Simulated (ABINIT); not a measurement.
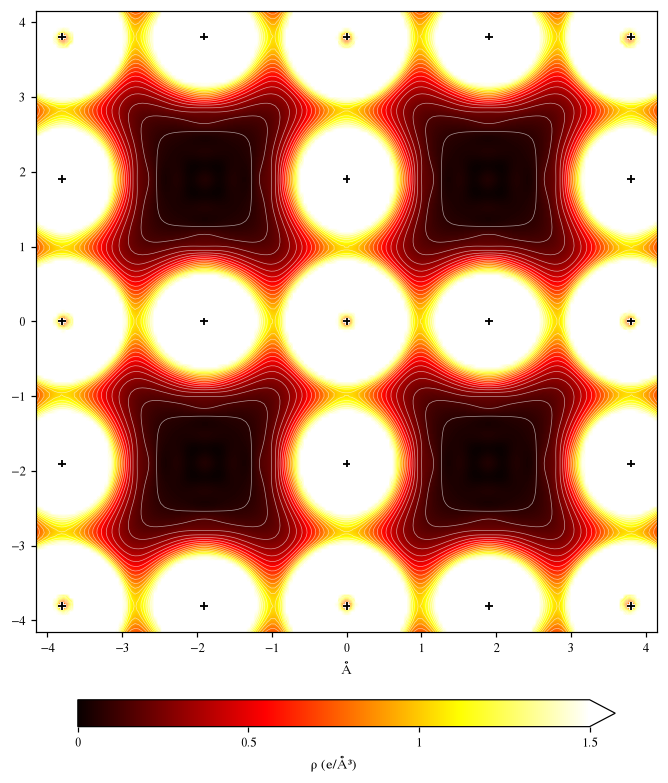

The valence electron density on a plane through atoms (crosses mark nuclei in the plane).

Level of theory: ABINIT 10.8.3, Kohn-Sham DFT of a periodic cell, PBE, PseudoDojo NC SR PBE v0.4.1 standard.

Candidates:
A. WO$_{3}$, a = 3.81 Å, b = 3.81 Å, c = 3.81 Å, α = 90.00°, β = 90.00°, γ = 90.00°. Space group Pm-3m; a cell that goes back to a database of computed crystals (as listed there, or changed since), not necessarily the ambient phase.
B. InAs, a = 4.31 Å, b = 4.31 Å, c = 7.09 Å, α = 90.00°, β = 90.00°, γ = 120.00°. Space group P6₃mc; a cell that goes back to a database of computed crystals (as listed there, or changed since), not necessarily the ambient phase; computed pressure about 2 GPa in this cell.

> Which candidate gave the map?

Candidate A: WO$_{3}$ on the (010) plane of the conventional cell, which holds W and O. W–O (1.90 Å): the density is about 1.1 e/Å³ at the midpoint.

Of two timed runs behind this (PBE single point; inputs of 4 atoms), the shorter took 12 s of wall time and the longer 59 s, on 4 MPI ranks of Arm Neoverse V1. Launch command: `mpirun --bind-to none -np 4 abinit run.abi > log 2>&1`. The hosts were shared with other jobs.
